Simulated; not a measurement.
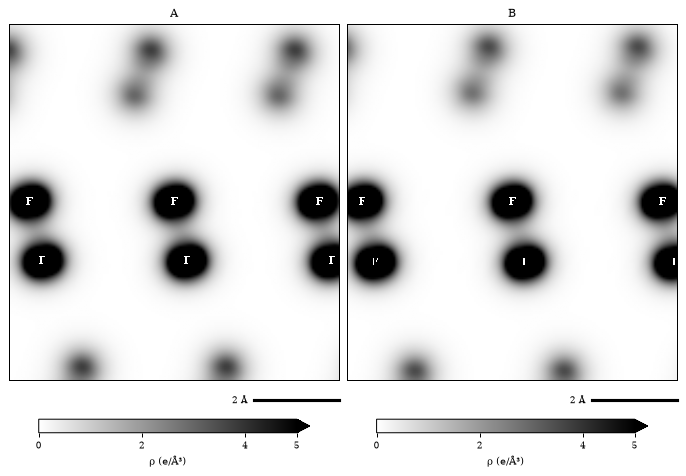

F. The valence pseudo-density of two cells that differ in size and shape, on the (011) plane of each (indices in the axes of the calculation cell), at one length scale and on one colour scale: B has 19.3 Å³ an atom and A 17.8.

Level of theory: DFT PBE+D3(BJ), scalar-relativistic, plane waves, PAW.

The larger cell:

```
F
1.0
     3.00593   -1.83548    0.31722
     3.00593    1.83548    0.31722
    -0.86180    0.00000    6.91316
F
4
Direct
  0.91386 0.58555 0.09393
  0.41445 0.08614 0.40607
  0.08614 0.41445 0.90607
  0.58555 0.91386 0.59393
```

The smaller cell: a = 3.412 Å, b = 3.412 Å, c = 6.820 Å, α = 90.90°, β = 90.90°, γ = 63.56°.

What does the compression do to the bonding and the properties?

Answer. From the larger cell to the smaller, the shortest F–F contact goes from 1.45 to 1.42 Å, and the density at its midpoint from 1.8 to 1.9 e/Å³; the pressure goes from −2.4 to −0.4 GPa; the Kohn–Sham gap goes from 2.7 eV to 3.0 eV.

Cost: of two timed runs behind this (PBE+D3(BJ) single point; inputs of 4 atoms), the shorter took 6.3 s of wall time and the longer 6.5 s, on one thread of Arm Neoverse V2. The hosts were shared, so the times are rough. The program was a development build.
